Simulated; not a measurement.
# Geometry relaxation, with input and output: Ti24H4C (part 1 of 4)

System: Ti24H4C (slab, 29 atoms in the cell).
Method: DFT PBE, scalar-relativistic, plane waves, PAW, no spin polarisation.

The structure derives from an entry of the Crystallography Open Database. The input holds or restrains some coordinates. It belongs to a series of runs on one base structure; here: CH4 put at a hollow Ti-Ti-Ti site. Figures and captions count atoms from 1; the log counts them from 0 in places.

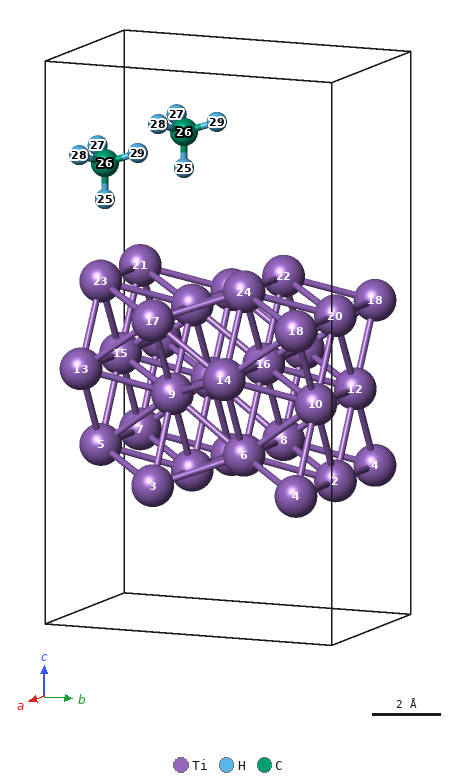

**Figure 1.** The input geometry (ball-and-stick view of the cell of the calculation, with the vacuum cut short, seen slightly off an axis; atoms are numbered from 1 in the order of the input). An atom can appear more than once, as a periodic image. Near neighbours in the periodic cell (some may lie outside the picture): Ti has 8 Ti at 2.83 to 2.94 Å; Ti has 10 Ti at 2.83 to 2.94 Å; Ti has 12 Ti at 2.83 to 2.94 Å; H has 1 C at 1.09 Å; C has 4 H at 1.09 Å.

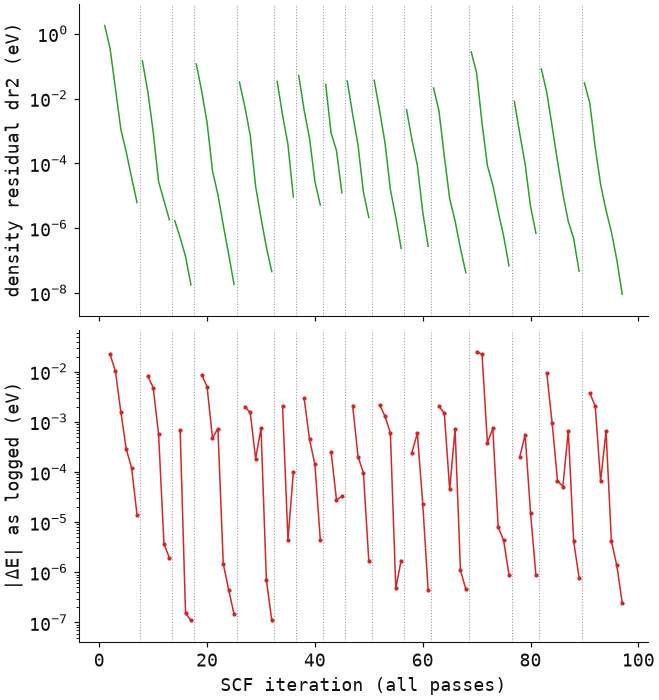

**Figure 2.** Convergence of the self-consistent field: density residual dr2 and size of the energy change against the SCF iteration. The dotted lines part the SCF passes of the relaxation: geometry steps, rejected trials and re-solves on a re-selected basis. The 16 passes take 4 to 8 iterations each, 97 in all.

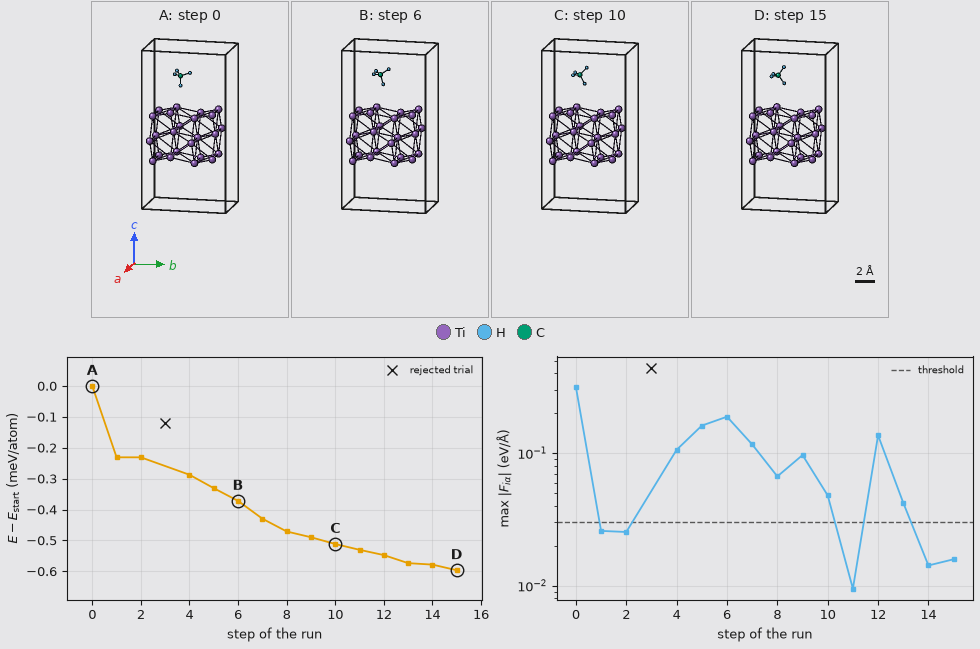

**Figure 3.** Frames of the restrained relaxation (ball-and-stick view of the cell of the calculation, with the vacuum cut short (origin shifted), seen slightly off an axis) above the curves, on which the letters mark them (the first geometry is step 0 here and step 1 in the log).

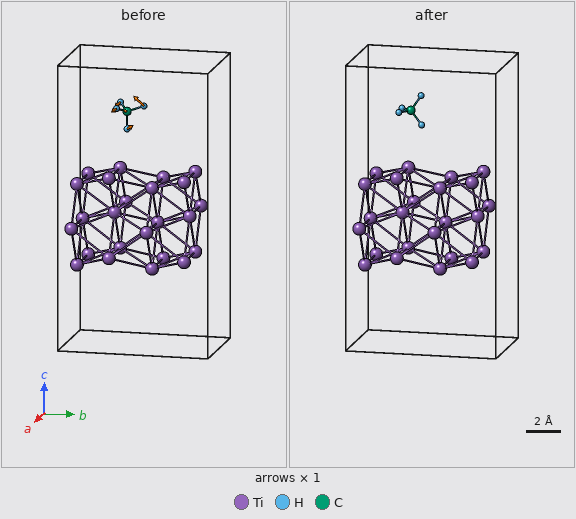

**Figure 4.** Before (left) and after (right) the restrained relaxation, at one scale (ball-and-stick view of the cell of the calculation, with the vacuum cut short (origin shifted), seen slightly off an axis). The orange arrows give the displacements, at true length. The atom that moves furthest is H29 (0.91 Å). Largest moves by element: H 0.91 Å, C 0.27 Å, Ti 0.04 Å. The lattice vectors keep their values. Among the contacts that change: Ti21–Ti23 2.938 → 3.020 Å, Ti22–Ti24 2.938 → 3.003 Å, Ti13–Ti21 2.829 → 2.858 Å, Ti19–Ti21 2.865 → 2.838 Å. The energy falls by 0.6 meV per atom in 15 geometry steps. Largest force component left free by the constraints: 0.32 eV/Å at the start, 0.016 eV/Å at the end. The line search rejected the trial step at point 3 (counted from 0) and went back. (Atoms are counted from 1 in the order of the input.)

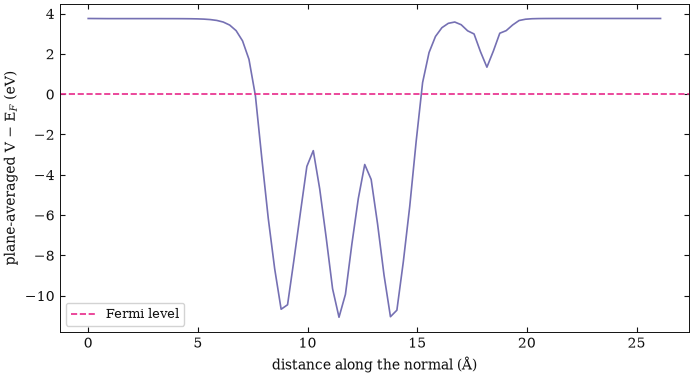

**Figure 5.** Plane average of the electrostatic potential energy of an electron across the cell, from the Fermi level. The vacuum level lies 3.76 eV above the Fermi level.

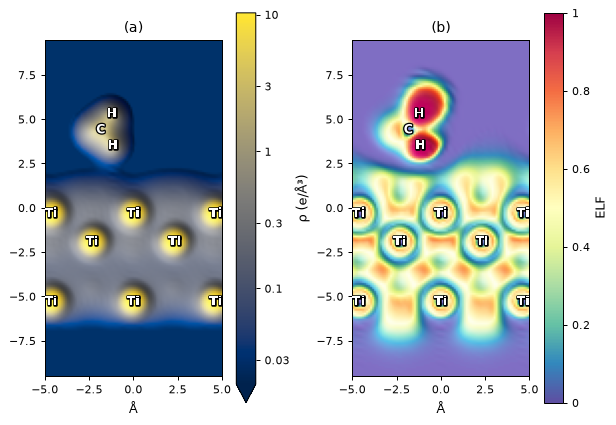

**Figure 6.** (a) valence pseudo-density; (b) ELF on the (100) plane of the calculation cell, a cut from vacuum to vacuum. Atoms in the plane: Ti, H and C. C–H (1.10 Å): ρ at the midpoint is about 1.9 e/Å³; the ELF climbs to about 1 towards the hydrogen, as it does in any bond to H (a covalent bond by its length). Ti–Ti (2.83 Å): the density is about 0.21 e/Å³ at the midpoint; the ELF is about 0.20 at the midpoint; no shared electron pair. Ti–Ti (2.83 Å): the density is about 0.21 e/Å³ at the midpoint; the ELF is about 0.20 at the midpoint; no localised pair between them. The density dies away to nearly zero in the vacuum. The strong features right at Ti lie inside the PAW spheres (semicore, d or f shells) and say nothing about bonding. In a PAW calculation such maps are meaningful between the atoms, not at the nuclei.

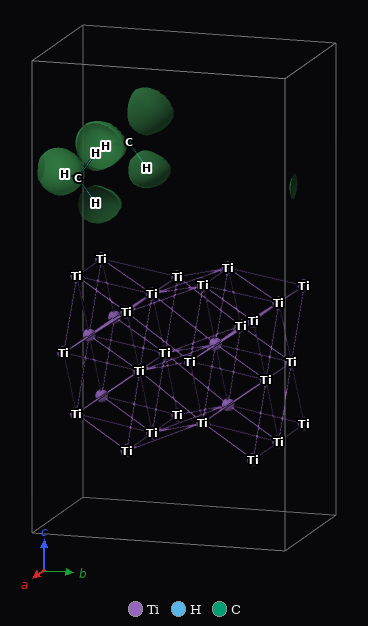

**Figure 7.** Isosurface of the ELF at 0.85 (green), seen slightly off an axis. Core shells and regions of very low density are left out. Sticks mark near contacts. Values along some short contacts: C–H (1.10 Å): the ELF climbs to about 1 towards the hydrogen; a covalent bond by its length. Ti–Ti (2.82 Å): the ELF is about 0.25 at the midpoint; no localised pair between them.

The input and output of the run follow.

Input
```yaml
crystal:
  lattice:
    - [5.8769161223, 0.0, 0.0]
    - [0.0, 9.3012680293, 0.0]
    - [0.0, 0.0, 26.3875184341]
  atoms:
    - { symbol: Ti, position: [0.5, 0.375, 0.3221219919] }
    - { symbol: Ti, position: [0.5, 0.875, 0.3221219919] }
    - { symbol: Ti, position: [0.0, 0.375, 0.3221219919] }
    - { symbol: Ti, position: [0.0, 0.875, 0.3221219919] }
    - { symbol: Ti, position: [0.75, 0.125, 0.3542682424] }
    - { symbol: Ti, position: [0.75, 0.625, 0.3542682424] }
    - { symbol: Ti, position: [0.25, 0.125, 0.3542682424] }
    - { symbol: Ti, position: [0.25, 0.625, 0.3542682424] }
    - { symbol: Ti, position: [0.75, 0.375, 0.4185607433] }
    - { symbol: Ti, position: [0.75, 0.875, 0.4185607433] }
    - { symbol: Ti, position: [0.25, 0.375, 0.4185607433] }
    - { symbol: Ti, position: [0.25, 0.875, 0.4185607433] }
    - { symbol: Ti, position: [0.0, 0.125, 0.4497360229] }
    - { symbol: Ti, position: [0.0, 0.625, 0.4497360229] }
    - { symbol: Ti, position: [0.5, 0.125, 0.4497360229] }
    - { symbol: Ti, position: [0.5, 0.625, 0.4497360229] }
    - { symbol: Ti, position: [0.0, 0.375, 0.5109914559] }
    - { symbol: Ti, position: [0.0, 0.875, 0.5109914559] }
    - { symbol: Ti, position: [0.5, 0.375, 0.5109914559] }
    - { symbol: Ti, position: [0.5, 0.875, 0.5109914559] }
    - { symbol: Ti, position: [0.25, 0.125, 0.541343833] }
    - { symbol: Ti, position: [0.25, 0.625, 0.541343833] }
    - { symbol: Ti, position: [0.75, 0.125, 0.541343833] }
    - { symbol: Ti, position: [0.75, 0.625, 0.541343833] }
    - { symbol: H, position: [0.0, 0.2083333333, 0.6459387386] }
    - { symbol: C, position: [0.0, 0.2083333333, 0.687246147] }
    - { symbol: H, position: [-0.1422005921, 0.1437935213, 0.7008775918] }
    - { symbol: H, position: [0.159561123, 0.1627925309, 0.7008775918] }
    - { symbol: H, position: [-0.0173605309, 0.3184139478, 0.7008775918] }
basis:
  ecutwfc: 420
kpoints:
  mp_grid: { grid: [5, 3, 1] }
hamiltonian:
  xc: pbe
scf:
  occupations: { method: gaussian, width: 0.1 }
output:
  forces: true
  eigenvalues: true
  write_density: true
  write_potential: true
  elf: true
  volumetric_format: npy
relax:
  adjacent_minimum: "off"
  f_tol: 0.03
  max_steps: 70
  constraints: [{ sites: [0, 1, 2, 3, 4, 5, 6, 7, 8, 9, 10, 11] }]
efield:
  axis: 3
  dipole_correction: true
  ramp_width: 0.04
```

Command:
```bash
dft run input.yaml --threads 4 --pin off --max-ram 10240MiB --backend cpu --events-out ev --progress --plain --runs-dir out
```

What the program printed
```
Engine: dft, aarch64-unknown-linux-gnu
Pseudopotentials: kind: paw
Pseudopotential: Ti, paw, valence charge 12, recommended cutoff 420 eV (normal), Ti.paw
Pseudopotential: H, paw, valence charge 1, recommended cutoff 420 eV (normal), H.paw
Pseudopotential: C, paw, valence charge 4, recommended cutoff 420 eV (normal), C.paw
Functional definition: PBE
  parameter kappa = 0.804
  parameter beta = 0.06672455060314922
  exchange = pbe_x(kappa = kappa, mu = beta*pi^2/3)
  correlation = pbe_c(beta = beta)
Crystal: 29 atoms, lattice volume = 1442.415 Å³
Basis set: ecut = 420 eV, 28185 PW (Γ), exchange–correlation on 80×128×360 points (8 copies of the dense FFT grid, shifted against one another)
Bands: 178, of which v1, the nominal top of the filled ones, is band 148 counted from 1 (147 counted from 0)
Symmetry: 1 space group operations
Space group: P1 (ITA 1), of the structure as read, at distance tolerance 1.1e-4 Å
k-points: 8 of 15 (time reversal used)
Non-local potential: Ti, projectors of the file, l = 0: 3, l = 1: 2, l = 2: 3, l = 3: 1
Non-local potential: H, projectors of the file, l = 0: 2, l = 1: 1
Non-local potential: C, projectors of the file, l = 0: 2, l = 1: 2, l = 2: 1
PAW form: soft (Blöchl's): semilocal exchange-correlation on the pseudo side does not see the compensation charge
PAW one-centre angular grid: Ti, 590 points (default); XC on 64 Gauss nodes
PAW one-centre angular grid: H, 110 points (default); XC on 64 Gauss nodes
PAW one-centre angular grid: C, 110 points (default); XC on 64 Gauss nodes
Initial density: superposition of atomic densities (neutral atoms: chi_scale 0, normalization atom), corrected by the library's trained network
Initial wavefunctions: pseudopotential atomic-orbital guess
Functional: x = pbe(κ = 0.804, μ = 0.2195149727645171), c = pbe(β = 0.06672455060314922)
SCF iter   1: F=—  HF=-60294.031420 eV  |F-HF|=—  |Δ(HF+E_count)|=         —  Δρ=6.40e-3  dr2=1.81e0  ethr=1.77e-3  p=-0.004 e·Å  D=-4.67e-4 V/Å  ΔV_dip=0.01 eV  dr2_dipole=1.11e-1  V_vac-E_F(+/−)=3.74/3.73 eV  ⟨swp⟩=9.8  Hψ=6939  notcnv=0
efield: sawtooth ramp at fractional position 0.9915 (placed from the atoms, in the widest stretch of the axis that holds none; the zero of the levels goes with the place), width 0.0400; the density the first Hamiltonian is built on has a dipole p = -0.004 e·Å; the dipole correction subtracts the counter field D = -4.67e-4 V/Å, which shifts the + side's vacuum level by +0.01 eV against the − side's; the planar-averaged density in the ramp window peaks in size at 4.2e-5 e/Å³
preconditioner: auto → LDOS  [metal: Δε(μ)=0.010 eV  Ē_g=2.581 eV  σ=0.100 eV  W_gap=0.06  n_scr=220 (ndim 8)  ℏωp=10.0 eV  f_vac=0.606  D(μ)=42.56/eV (n_scr^D=304)  β→1.0]
SCF iter   2: F=—  HF=-60294.009241 eV  |F-HF|=—  |Δ(HF+E_count)|=   2.22e-2  Δρ=3.05e-3  dr2=3.57e-1  ethr=6.12e-4  p=0.018 e·Å  D=2.31e-3 V/Å  ΔV_dip=-0.06 eV  dr2_dipole=3.05e-3  V_vac-E_F(+/−)=3.72/3.78 eV  ⟨swp⟩=3.0  Hψ=2284  notcnv=0  defer=33
SCF iter   3: F=—  HF=-60293.999011 eV  |F-HF|=—  |Δ(HF+E_count)|=   1.02e-2  Δρ=7.47e-4  dr2=2.03e-2  ethr=1.20e-4  p=0.008 e·Å  D=9.74e-4 V/Å  ΔV_dip=-0.03 eV  dr2_dipole=1.19e-5  V_vac-E_F(+/−)=3.75/3.78 eV  ⟨swp⟩=2.0  Hψ=1980  notcnv=0  defer=33
SCF iter   4: F=—  HF=-60294.000580 eV  |F-HF|=—  |Δ(HF+E_count)|=   1.57e-3  Δρ=2.36e-4  dr2=1.14e-3  ethr=6.86e-6  p=0.006 e·Å  D=7.77e-4 V/Å  ΔV_dip=-0.02 eV  dr2_dipole=1.78e-6  V_vac-E_F(+/−)=3.75/3.77 eV  ⟨swp⟩=2.0  Hψ=1843  notcnv=0  defer=25
SCF iter   5: F=—  HF=-60294.000867 eV  |F-HF|=—  |Δ(HF+E_count)|=   2.87e-4  Δρ=8.86e-5  dr2=2.25e-4  ethr=3.85e-7  p=0.003 e·Å  D=3.46e-4 V/Å  ΔV_dip=-0.01 eV  dr2_dipole=2.12e-6  V_vac-E_F(+/−)=3.75/3.76 eV  ⟨swp⟩=2.0  Hψ=1870  notcnv=0  defer=25
SCF iter   6: F=—  HF=-60294.000988 eV  |F-HF|=—  |Δ(HF+E_count)|=   1.21e-4  Δρ=3.49e-5  dr2=3.63e-5  ethr=7.59e-8  p=0.002 e·Å  D=3.03e-4 V/Å  ΔV_dip=-0.01 eV  dr2_dipole=5.12e-7  V_vac-E_F(+/−)=3.75/3.76 eV  ⟨swp⟩=2.0  Hψ=1815  notcnv=0  defer=25
SCF iter   7: F=-60294.001001 eV  HF=-60294.001002 eV  |F-HF|=9.19e-7  |Δ(HF+E_count)|=   1.40e-5  Δρ=1.29e-5  dr2=6.21e-6  ethr=7.60e-9  p=0.002 e·Å  D=2.30e-4 V/Å  ΔV_dip=-0.01 eV  dr2_dipole=8.47e-10  V_vac-E_F(+/−)=3.75/3.75 eV  ⟨swp⟩=24.9  Hψ=14485  notcnv=0
SCF 1 converged in 7 iterations: F = -60294.001001 eV  dr2 = 6.21e-6
  greatest PAW one-centre occupation: 0.999 electrons in one spin orbital (limit 2), on the Ti atom at site 12 (counted from 0), in its partial waves of l = 0
relax step   1: F+E_penalty+E_count = -60294.00100119 eV  Δ(F+E_penalty+E_count) = +0.000e0 eV  max|allowed force component| = 3.156e-1 eV/Å  Δτ_max = 0.0000 Å  (7 SCF iters, dr2 threshold 2.25e-5 eV, accepted)
Initial density: handed on by an earlier stage of this run
Initial wavefunctions: those handed on with the density
iter 1 solved again at ethr=4.83e-5 eV; its pass at ethr=3.10e-3 eV (dr2=1.43e-1 eV) is discarded
SCF iter   1: F=—  HF=-60294.020190 eV  |F-HF|=—  |Δ(HF+E_count)|=         —  Δρ=3.24e-3  dr2=1.46e-1  ethr=4.83e-5  p=0.002 e·Å  D=2.30e-4 V/Å  ΔV_dip=-0.01 eV  dr2_dipole=1.51e-2  V_vac-E_F(+/−)=3.74/3.75 eV  ⟨swp⟩=2.0  Hψ=4243  notcnv=0
efield: sawtooth ramp at fractional position 0.9915 (handed on by an earlier solve), width 0.0400; the density the first Hamiltonian is built on has a dipole p = 0.002 e·Å; the dipole correction subtracts the counter field D = 2.30e-4 V/Å, which shifts the + side's vacuum level by -0.01 eV against the − side's; the planar-averaged density in the ramp window peaks in size at 1.7e-6 e/Å³
preconditioner: auto → LDOS  [metal: Δε(μ)=0.024 eV  Ē_g=2.564 eV  σ=0.100 eV  W_gap=0.13  n_scr=220 (ndim 8)  ℏωp=10.0 eV  f_vac=0.608  D(μ)=44.02/eV (n_scr^D=320)  β→1.0]
SCF iter   2: F=—  HF=-60294.011963 eV  |F-HF|=—  |Δ(HF+E_count)|=   8.23e-3  Δρ=8.41e-4  dr2=1.67e-2  ethr=4.83e-5  p=-0.034 e·Å  D=-4.24e-3 V/Å  ΔV_dip=0.11 eV  dr2_dipole=3.04e-5  V_vac-E_F(+/−)=3.86/3.75 eV  ⟨swp⟩=3.0  Hψ=1817  notcnv=0
SCF iter   3: F=—  HF=-60294.007123 eV  |F-HF|=—  |Δ(HF+E_count)|=   4.84e-3  Δρ=2.19e-4  dr2=9.48e-4  ethr=5.64e-6  p=0.003 e·Å  D=4.18e-4 V/Å  ΔV_dip=-0.01 eV  dr2_dipole=3.39e-5  V_vac-E_F(+/−)=3.74/3.75 eV  ⟨swp⟩=3.0  Hψ=1868  notcnv=0
SCF iter   4: F=—  HF=-60294.007692 eV  |F-HF|=—  |Δ(HF+E_count)|=   5.69e-4  Δρ=4.02e-5  dr2=2.77e-5  ethr=3.20e-7  p=-0.001 e·Å  D=-1.06e-4 V/Å  ΔV_dip=0.00 eV  dr2_dipole=7.27e-7  V_vac-E_F(+/−)=3.75/3.75 eV  ⟨swp⟩=3.0  Hψ=2000  notcnv=0
SCF iter   5: F=—  HF=-60294.007696 eV  |F-HF|=—  |Δ(HF+E_count)|=   3.69e-6  Δρ=1.52e-5  dr2=7.13e-6  ethr=2.10e-9  p=-0.001 e·Å  D=-1.27e-4 V/Å  ΔV_dip=0.00 eV  dr2_dipole=8.23e-7  V_vac-E_F(+/−)=3.75/3.75 eV  ⟨swp⟩=20.8  Hψ=14210  notcnv=0
SCF iter   6: F=-60294.007698 eV  HF=-60294.007698 eV  |F-HF|=1.28e-8  |Δ(HF+E_count)|=   1.95e-6  Δρ=8.65e-6  dr2=1.83e-6  ethr=2.10e-9  p=-0.001 e·Å  D=-1.29e-4 V/Å  ΔV_dip=0.00 eV  dr2_dipole=2.66e-7  V_vac-E_F(+/−)=3.75/3.75 eV  ⟨swp⟩=12.9  Hψ=11737  notcnv=0
SCF 2 converged in 6 iterations: F = -60294.007698 eV  dr2 = 1.83e-6
relax step   2: F+E_penalty+E_count = -60294.00769791 eV  Δ(F+E_penalty+E_count) = -6.697e-3 eV  max|allowed force component| = 2.590e-2 eV/Å  Δτ_max = 0.1259 Å  (6 SCF iters, dr2 threshold 6.23e-6 eV, accepted)
[... from here on the SCF iterations and repeated set-up lines of each step are left out, up to the last step ...]
SCF 3 converged in 4 iterations: F = -60294.007699 eV  dr2 = 1.80e-8
relax step   3: F+E_penalty+E_count = -60294.00769936 eV  Δ(F+E_penalty+E_count) = -1.452e-6 eV  max|allowed force component| = 2.542e-2 eV/Å  Δτ_max = 0.0000 Å  (4 SCF iters, accepted)
SCF 4 converged in 8 iterations: F = -60294.004504 eV  dr2 = 1.86e-8
relax step   4: F+E_penalty+E_count = -60294.00450354 eV  Δ(F+E_penalty+E_count) = +3.196e-3 eV  max|allowed force component| = 4.429e-1 eV/Å  Δτ_max = 0.1845 Å  (8 SCF iters, rejected (line search))
SCF 5 converged in 7 iterations: F = -60294.009335 eV  dr2 = 4.58e-8
relax step   5: F+E_penalty+E_count = -60294.00933499 eV  Δ(F+E_penalty+E_count) = -1.636e-3 eV  max|allowed force component| = 1.060e-1 eV/Å  Δτ_max = 0.0900 Å  (7 SCF iters, accepted)
SCF 6 converged in 4 iterations: F = -60294.010596 eV  dr2 = 9.21e-6
relax step   6: F+E_penalty+E_count = -60294.01059619 eV  Δ(F+E_penalty+E_count) = -1.261e-3 eV  max|allowed force component| = 1.614e-1 eV/Å  Δτ_max = 0.0990 Å  (4 SCF iters, dr2 threshold 1.08e-5 eV, accepted)
SCF 7 converged in 5 iterations: F = -60294.011790 eV  dr2 = 5.23e-6
relax step   7: F+E_penalty+E_count = -60294.01178982 eV  Δ(F+E_penalty+E_count) = -1.194e-3 eV  max|allowed force component| = 1.885e-1 eV/Å  Δτ_max = 0.1121 Å  (5 SCF iters, dr2 threshold 2.61e-5 eV, accepted)
SCF 8 converged in 4 iterations: F = -60294.013459 eV  dr2 = 1.24e-5
```

Cost: the PBE relaxation behind this (29 atoms in its input) needed 22 min on 4 threads of Arm Neoverse V2, with a peak memory of 5 GiB. The host was shared with other jobs. The program was a development build.
